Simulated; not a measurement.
# CsHgCl$_{3}$: what the fields show

Input file:

```
crystal:
  lattice:
    - [5.0322644322, 0.0, 0.0]
    - [0.0, 5.0322644322, 0.0]
    - [0.0, 0.0, 5.0322644322]
  atoms:
    - { symbol: Cs, position: [0.0, 0.0, 0.0] }
    - { symbol: Hg, position: [0.5, 0.5, 0.5] }
    - { symbol: Cl, position: [0.0, 0.5, 0.5] }
    - { symbol: Cl, position: [0.5, 0.0, 0.5] }
    - { symbol: Cl, position: [0.5, 0.5, 0.0] }
basis:
  ecutwfc: 420
kpoints:
  mp_grid: { grid: [8, 8, 8] }
hamiltonian:
  xc: pbesol
scf:
  occupations: { method: gaussian, width: 0.1 }
output:
  forces: true
  stress: true
  eigenvalues: true
  write_density: true
  write_potential: true
  elf: true
  volumetric_format: npy
```

Launched as:

```sh
dft run input.yaml --threads 1 --pin off --max-ram 2560MiB --backend cpu --events-out ev --progress --plain --runs-dir out
```

Below, planes, directions and counts refer to the conventional cell (a = 5.03 Å, b = 5.03 Å, c = 5.03 Å, α = 90.00°, β = 90.00°, γ = 90.00°).

Space group Pm-3m; changed on purpose from its base cell (equal strain along all axes, cell held, atoms relaxed: -4.5 %); computed pressure about 7 GPa in this cell.

Computed with DFT PBEsol, scalar-relativistic, plane waves, PAW.

The density is the valence pseudo-density of a PAW calculation; it isn't the true density close to the nuclei.

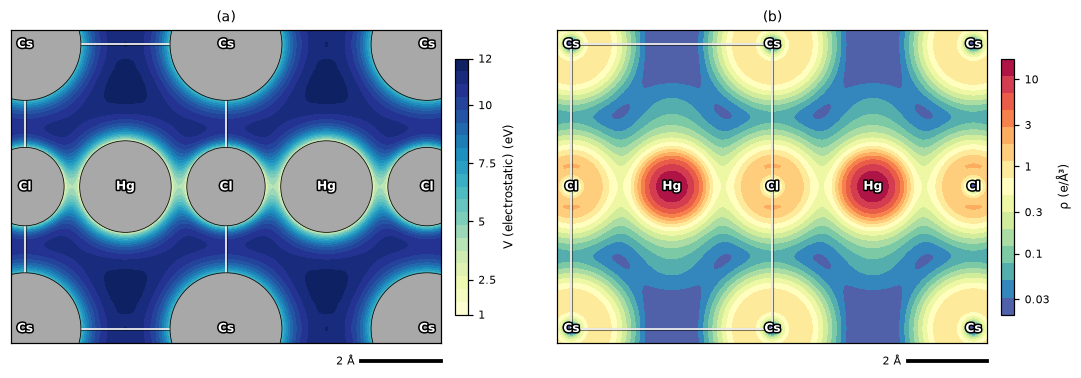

Figure 1. (a) electrostatic potential (local pseudopotential plus Hartree) felt by an electron; (b) valence charge density (pseudo) on the (101) plane of the conventional cell. Grey discs cover the atomic cores in the potential map.

What do the fields say about this system?

Answer.
- The section cuts through Cs, Hg and Cl sites.
- Hg–Cl (2.52 Å): ρ at the midpoint is about 0.45 e/Å³.
- Cs–Cl (3.56 Å): the density is about 0.07 e/Å³ at the midpoint.
- Between the atoms the lowest density in this plane is 0.01 e/Å³.
- Outside the cores the potential energy rises away from the atoms and is highest about 1.9 Å from the nearest atoms; its zero is arbitrary.

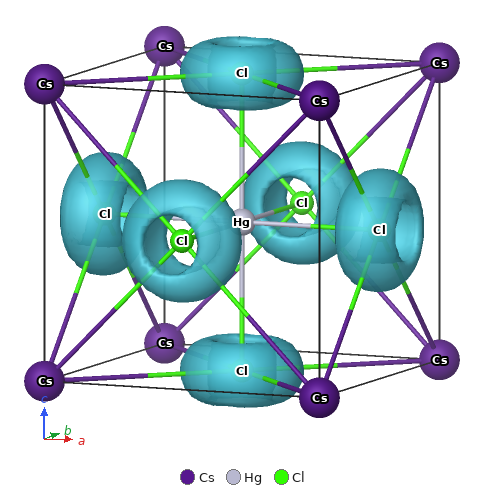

Figure 2. Isosurface of the ELF at 0.85 (cyan), seen slightly off an axis. Core shells and regions of very low density are left out. Sticks mark near contacts.

Where are the electrons localised?

Answer. The surface consists of three regions wrapped around Cl (the valence shell of each), counted in one cell of 5 atoms. Regions shared between cells count once. Along the contacts the grid gives the following. Hg–Cl (2.52 Å): the ELF peaks at about 0.80 in the valence shell of Cl, 0.7 Å from its nucleus, and drops to about 0.20 between the two atoms. Cs–Cl (3.56 Å): the ELF is about 0.05 at the midpoint (no shared electron pair shows on this line).

Metal or insulator at this level of theory?

Answer. It has no gap at the Fermi level at this level of theory.

Cost: the PBEsol single point behind this (5 atoms in its input) took 12 s of wall time on one thread of Arm Neoverse V1, with a peak memory of 0.43 GiB. The host was shared with other jobs. The program was a development build.
